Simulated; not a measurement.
# MgS (Niningerite) (Fm-3m): convergence with k mesh

Aim: find how far k mesh must go before the results for MgS (Niningerite) settle, at PBE. This setting moves, with any that are tied to it; all else stays.

Program: an electronic-structure code. These are calculated values, not measurements. Logs are shortened: lines on timing, memory, paths and dates and some standing lists are left out, and cuts for length are marked.

### 1 The structure

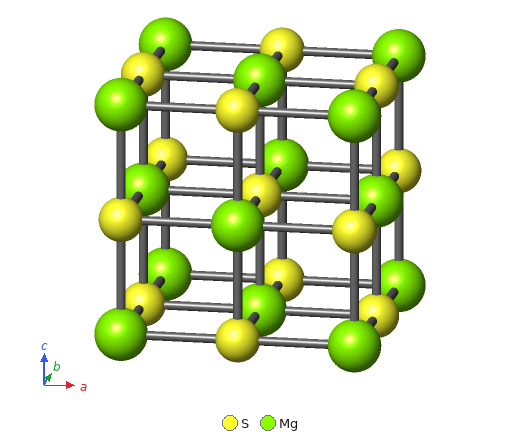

The structure, seen slightly off an axis (sulfur yellow, magnesium green).

### 2 With k mesh 3 × 3 × 3

input.yaml reads:

```yaml
crystal:
  lattice:
    - [0.0, 2.60165, 2.60165]
    - [2.60165, 0.0, 2.60165]
    - [2.60165, 2.60165, 0.0]
  atoms:
    - { symbol: S, position: [0.5, 0.5, 0.5] }
    - { symbol: Mg, position: [0.0, 0.0, 0.0] }
hamiltonian:
  xc: pbe
  pseudopotentials: { kind: paw }
kpoints:
  mp_grid: { grid: [3, 3, 3] }
scf:
  occupations: { method: fermi_dirac, width: 0.1 }
output:
  forces: true
  stress: true
  eigenvalues: true
```

Potentials or basis: built-in PAW.

Command:

```console
dft run input.yaml --threads 2 --pin off --max-ram 5632MiB --backend cpu --events-out ev --progress --plain --runs-dir out
```

Log:

```text
Warning: RAYON_NUM_THREADS=2 ignored (pool sized by the plan → 2); use --threads N
Engine: dft, x86_64-unknown-linux-gnu
Pseudopotentials: kind: paw
Pseudopotential: S, paw, valence charge 6, recommended cutoff 420 eV (normal), S.paw
Pseudopotential: Mg, paw, valence charge 10, recommended cutoff 420 eV (normal), Mg.paw
Functional definition: PBE
  parameter kappa = 0.804
  parameter beta = 0.06672455060314922
  exchange = pbe_x(kappa = kappa, mu = beta*pi^2/3)
  correlation = pbe_c(beta = beta)
Crystal: 2 atoms, lattice volume = 35.219 Å³
Basis set: ecut = 420 eV, 701 PW (Γ), exchange–correlation on 50×50×50 points (8 copies of the dense FFT grid, shifted against one another)
Bands: 12, of which v1, the nominal top of the filled ones, is band 8 counted from 1 (7 counted from 0)
Symmetry: 48 space group operations
Space group: Fm-3m (ITA 225), of the structure as read, at distance tolerance 3.3e-5 Å
k-points: 4 of 27
Non-local potential: S, projectors of the file, l = 0: 2, l = 1: 2, l = 2: 2
Non-local potential: Mg, projectors of the file, l = 0: 3, l = 1: 2, l = 2: 1
PAW form: soft (Blöchl's): semilocal exchange-correlation on the pseudo side does not see the compensation charge
PAW one-centre angular grid: S, 110 points (default); XC on 64 Gauss nodes
PAW one-centre angular grid: Mg, 110 points (default); XC on 64 Gauss nodes
Initial density: superposition of atomic densities (neutral atoms: chi_scale 0, normalization atom), corrected by the library's trained network
Initial wavefunctions: pseudopotential atomic-orbital guess
Functional: x = pbe(κ = 0.804, μ = 0.2195149727645171), c = pbe(β = 0.06672455060314922)
SCF iter   1: F=—  HF=-2828.520109 eV  |F-HF|=—  |Δ(HF+E_count)|=         —  Δρ=4.37e-3  dr2=1.16e-2  ethr=1.77e-3  ⟨swp⟩=6.0  Hψ=288  notcnv=0
preconditioner: auto → none  [insulator: Δε(μ)=3.719 eV  Ē_g=11.848 eV  σ=0.100 eV  W_gap=1.00  n_scr=8 (ndim 8)  ℏωp=17.7 eV  f_vac=0.000  D(μ)=0.00/eV (n_scr^D=0)  ε∞_Penn≈3.2]
SCF iter   2: F=—  HF=-2828.516452 eV  |F-HF|=—  |Δ(HF+E_count)|=   3.66e-3  Δρ=1.10e-3  dr2=3.11e-4  ethr=7.28e-5  ⟨swp⟩=2.0  Hψ=100  notcnv=0
SCF iter   3: F=—  HF=-2828.516473 eV  |F-HF|=—  |Δ(HF+E_count)|=   2.11e-5  Δρ=4.84e-4  dr2=5.54e-5  ethr=1.94e-6  ⟨swp⟩=2.0  Hψ=62  notcnv=0
SCF iter   4: F=—  HF=-2828.516539 eV  |F-HF|=—  |Δ(HF+E_count)|=   6.57e-5  Δρ=4.75e-5  dr2=1.28e-6  ethr=3.46e-7  ⟨swp⟩=2.0  Hψ=55  notcnv=0
iter 5 did not close the SCF: its close was put off for the readings that it lacked (scf_convergence_deferred on its scf_iter line)
SCF iter   5: F=-2828.516539 eV  HF=-2828.516539 eV  |F-HF|=2.70e-8  |Δ(HF+E_count)|=   2.02e-7  Δρ=1.01e-5  dr2=5.08e-8  ethr=7.98e-9  ⟨swp⟩=2.0  Hψ=61  notcnv=0
SCF iter   6: F=-2828.516539 eV  HF=-2828.516539 eV  |F-HF|=3.73e-10  |Δ(HF+E_count)|=   7.36e-9  Δρ=8.97e-7  dr2=9.07e-11  ethr=3.18e-10  ⟨swp⟩=2.8  Hψ=162  notcnv=0
SCF 1 converged in 6 iterations: F = -2828.516539 eV  dr2 = 9.07e-11
SCF converged after 6 iterations
Free energy (F): -2828.516539 eV
Harris-Foulkes:  -2828.516539 eV  (|F-HF|=3.73e-10)
Internal energy: -2828.516539 eV  (E = F + TS)
E sigma→0 (E₀):  -2828.516539 eV
Fermi energy:    8.340384 eV
--- Per-component energies (eV) ---
  E_band       = -331.546450
  E_kinetic    = 186.353287
  E_local      = -1666.401296  (includes V_loc(G=0)·N_el)
  E_nonlocal   = 123.225203
  E_hartree    = 593.175369
  E_xc         = -127.989583
  E_vxc        = -127.346098  (∫ρ·V_xc dr)
  E_paw        = -893.139498  (= ΣΔE_a)
  E_vpaw       = -33.728152  (= ΣTr[D̂ρ^β])
  E_aug_tail   = -0.000002  (compensation charges beyond the density's cutoff)
  E_ewald      = -1043.740020
  E_smearing   = -0.000000  (= −TS)
  E_closure    = 0.000000  (closes the sum)
  Σ components = -2828.516539   (vs F -2828.516539, Δ=0.00e0)
--- Forces (eV/Å), atoms counted from 1 ---
  atom   1  S      0.00000000    -0.00000000    -0.00000000
  atom   2  Mg    -0.00000000     0.00000000     0.00000000
  max |Σ_I F_I| component: 3.96e-30 eV/Å
--- Stress (GPa, compression-positive) ---
        2.727628       0.000000       0.000000
       -0.000000       2.727628       0.000000
        0.000000       0.000000       2.727628
  P = ⅓ Tr σ = 2.7276 GPa (27.276 kbar)
--- Band table (eV) ---
  k-point 0: bands = ["-68.4126", "-35.1640", "-35.1640", "-35.1640", "-6.1800", "6.4900", "6.4900", "6.4900", "10.1743", "14.3426", "14.3426", "14.3426"]
  k-point 1: bands = ["-68.4123", "-35.1689", "-35.1646", "-35.1646", "-5.2651", "2.6191", "6.0246", "6.0246", "11.2225", "13.7366", "13.7366", "15.8067"]
  k-point 2: bands = ["-68.4122", "-35.1684", "-35.1658", "-35.1658", "-4.9941", "3.0672", "5.1297", "5.1297", "10.3028", "11.3664", "16.2079", "17.8270"]
  k-point 3: bands = ["-68.4122", "-35.1684", "-35.1682", "-35.1655", "-4.5485", "2.8306", "3.1463", "5.3419", "10.8487", "14.1587", "15.3061", "15.6895"]
```

Wall time 0.24 s (2 threads of AMD EPYC 9R14 (Zen 4), shared host); peak memory 0.28 GiB.

What came out:

- Free energy: -2828.5165 eV
- Pressure: 2.7 GPa
- Band gap on the k mesh: 3.68 eV, direct

### 3 With k mesh 4 × 4 × 4

input.yaml: that of step 2 with these lines changed.

```diff
@@ -12,3 +12,3 @@
 kpoints:
-  mp_grid: { grid: [3, 3, 3] }
+  mp_grid: { grid: [4, 4, 4] }
 scf:
```

Potentials or basis: built-in PAW.

Command:

```console
dft run input.yaml --threads 2 --pin off --max-ram 5632MiB --backend cpu --events-out ev --progress --plain --runs-dir out
```

It took 0.26 s on 2 threads of AMD EPYC 9R14 (Zen 4), shared host; peak memory 0.31 GiB.

What came out:

- Free energy: -2828.6993 eV
- Pressure: 1.5 GPa
- Band gap on the k mesh: 2.77 eV, indirect (least direct gap 3.71 eV)

### 4 With k mesh 5 × 5 × 5

input.yaml: that of step 3 with these lines changed.

```diff
@@ -12,3 +12,3 @@
 kpoints:
-  mp_grid: { grid: [4, 4, 4] }
+  mp_grid: { grid: [5, 5, 5] }
 scf:
```

Command:

```console
dft run input.yaml --threads 2 --pin off --max-ram 5632MiB --backend cpu --events-out ev --progress --plain --runs-dir out
```

Wall time 1.2 s (2 threads of AMD EPYC 9R14 (Zen 4), shared host); peak memory 0.32 GiB.

Results:

| Property | Result |
| --- | --- |
| Free energy | -2828.7359 eV |
| Pressure | 1.3 GPa |
| Band gap on the k mesh | 3.20 eV, indirect (least direct gap 3.72 eV) |

### 5 With k mesh 6 × 6 × 6

input.yaml: that of step 4 with these lines changed.

```diff
@@ -12,3 +12,3 @@
 kpoints:
-  mp_grid: { grid: [5, 5, 5] }
+  mp_grid: { grid: [6, 6, 6] }
 scf:
```

Command:

```console
dft run input.yaml --threads 2 --pin off --max-ram 5632MiB --backend cpu --events-out ev --progress --plain --runs-dir out
```

Run time: 0.32 s. Hardware: 2 threads of AMD EPYC 9R14 (Zen 4), shared host; peak memory 0.29 GiB.

Results:

| Quantity | Value |
| --- | --- |
| Free energy | -2828.7442 eV |
| Pressure | 1.2 GPa |
| Band gap on the k mesh | 2.79 eV, indirect (least direct gap 3.72 eV) |

### 6 With k mesh 8 × 8 × 8

input.yaml: that of step 5 with these lines changed.

```diff
@@ -12,3 +12,3 @@
 kpoints:
-  mp_grid: { grid: [6, 6, 6] }
+  mp_grid: { grid: [8, 8, 8] }
 scf:
```

Potentials or basis: built-in PAW.

Command:

```console
dft run input.yaml --threads 2 --pin off --max-ram 5632MiB --backend cpu --events-out ev --progress --plain --runs-dir out
```

It took 0.4 s on 2 threads of AMD EPYC 9R14 (Zen 4), shared host; peak memory 0.33 GiB.

Results (log left out):

```yaml
Free_energy: -2828.7468 eV
Pressure: 1.2 GPa
Band_gap_on_the_k_mesh: 2.79 eV, indirect (least direct gap 3.72 eV)
```

### 7 With k mesh 10 × 10 × 10

input.yaml: that of step 6 with these lines changed.

```diff
@@ -12,3 +12,3 @@
 kpoints:
-  mp_grid: { grid: [8, 8, 8] }
+  mp_grid: { grid: [10, 10, 10] }
 scf:
```

Command:

```console
dft run input.yaml --threads 2 --pin off --max-ram 5632MiB --backend cpu --events-out ev --progress --plain --runs-dir out
```

It took 0.46 s on 2 threads of AMD EPYC 9R14 (Zen 4), shared host; peak memory 0.34 GiB.

Results (log left out):

```yaml
Free_energy: -2828.7470 eV
Pressure: 1.2 GPa
Band_gap_on_the_k_mesh: 2.79 eV, indirect (least direct gap 3.72 eV)
```

### 8 With k mesh 12 × 12 × 12

input.yaml: that of step 7 with these lines changed.

```diff
@@ -12,3 +12,3 @@
 kpoints:
-  mp_grid: { grid: [10, 10, 10] }
+  mp_grid: { grid: [12, 12, 12] }
 scf:
```

Command:

```console
dft run input.yaml --threads 2 --pin off --max-ram 5632MiB --backend cpu --events-out ev --progress --plain --runs-dir out
```

Run time: 0.57 s. Hardware: 2 threads of AMD EPYC 9R14 (Zen 4), shared host; peak memory 0.35 GiB.

It converged, with:

| Quantity | Value |
| --- | --- |
| Free energy | -2828.7470 eV |
| Pressure | 1.2 GPa |
| Band gap on the k mesh | 2.79 eV, indirect (least direct gap 3.72 eV) |

### 9 With k mesh 14 × 14 × 14

input.yaml: that of step 8 with these lines changed.

```diff
@@ -12,3 +12,3 @@
 kpoints:
-  mp_grid: { grid: [12, 12, 12] }
+  mp_grid: { grid: [14, 14, 14] }
 scf:
```

Potentials or basis: built-in PAW.

Command:

```console
dft run input.yaml --threads 2 --pin off --max-ram 5632MiB --backend cpu --events-out ev --progress --plain --runs-dir out
```

Run time: 0.72 s. Hardware: 2 threads of AMD EPYC 9R14 (Zen 4), shared host; peak memory 0.38 GiB.

It converged, with:

```yaml
Free_energy: -2828.7470 eV
Pressure: 1.2 GPa
Band_gap_on_the_k_mesh: 2.79 eV, indirect (least direct gap 3.72 eV)
```

### 10 Summary

```tsv
k mesh	energy less the tightest run, at zero smearing (meV/atom)	pressure (GPa)	gap on the mesh (eV)	SCF cycles	CPU time (s)	peak memory (GiB)
3 × 3 × 3	115.25	2.73	3.684	6	0.36	0.28
4 × 4 × 4	23.88	1.53	2.766	6	0.39	0.31
5 × 5 × 5	5.57	1.26	3.197	7	1.4	0.32
6 × 6 × 6	1.42	1.19	2.788	7	0.5	0.29
8 × 8 × 8	0.11	1.16	2.790	7	0.66	0.33
10 × 10 × 10	0.01	1.16	2.790	6	0.78	0.34
12 × 12 × 12	0.00	1.16	2.790	7	1	0.35
14 × 14 × 14	0.00	1.16	2.790	6	1.3	0.38
```

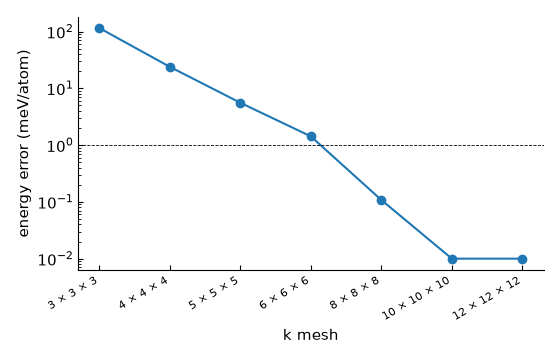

Size of the energy error against the tightest run, which is left out; errors under 0.01 meV/atom are drawn at 0.01, and the dashed line marks 1 meV/atom.

Against the tightest run, the energy stays within 1 meV/atom from 8 × 8 × 8 on; the pressure stays within 0.1 GPa from 5 × 5 × 5 on; the gap on the mesh stays within 0.01 eV from 6 × 6 × 6 on. Meshes of other sizes hit other points, so gaps and Fermi surfaces needn't settle smoothly. The tightest run that finished is the yardstick and may itself not be fully converged.
